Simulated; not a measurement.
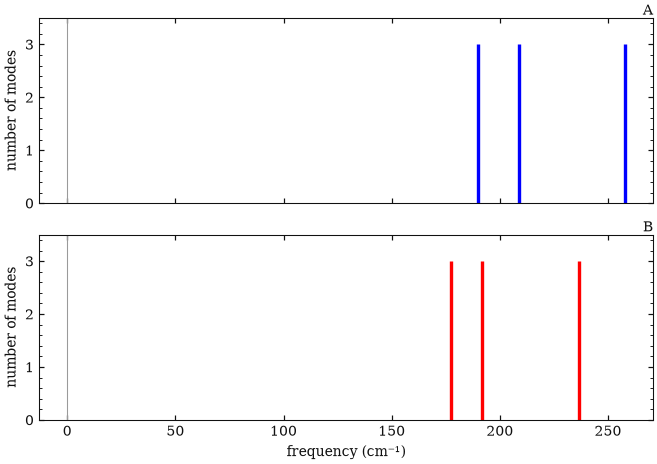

The figure compares two calculations of the zone-centre optical phonon frequencies (the three acoustic modes are left out). The first is for TiRh₃, space group Pm-3m (No. 221).

Cell as given: a = 3.737 Å, b = 3.737 Å, c = 3.737 Å, α = 90.00°, β = 90.00°, γ = 90.00°; 4 atoms.

Method: harmonic phonon frequencies at the zone centre with atoms at rest in the given cell, without the long-range term of polar modes, the three translations left out, imaginary frequencies are negative; plane waves with PAW datasets, Γ-centred k mesh. Level: PBEsol, no spin polarisation.

- wave cutoff: 420 eV
- k mesh: 12×12×12
- occupations: Fermi–Dirac
- smearing width: 0.15 eV
- pressure: 15 GPa
- phonon method: linear response

In the second, the cell is expanded by 3.4 % in volume, to 13.49 Å³/atom, with shape and atoms relaxed (pressure 5 GPa against 15).

### Which of A and B is the second calculation, and what did the change do?

B. The highest mode falls from 257.9 to 236.7 cm⁻¹ (−8.2 %) and the lowest optical mode falls from 189.8 to 177.2 cm⁻¹ (−6.6 %). The shift of the highest mode amounts to a Grüneisen parameter of 2.60.

For both, limits of the calculation: metal sensitive to the k mesh.

Timing: of two timed runs behind this (PBEsol phonon), the shorter took 6.5 min of wall time and the longer 6.7 min, on one thread of Arm Neoverse V1. Launch command: `dft run input.yaml --threads 1 --pin off --max-ram 3072MiB --backend cpu --events-out ev --progress --plain --runs-dir out`. The hosts were shared, so the times are rough. The program was a development build.
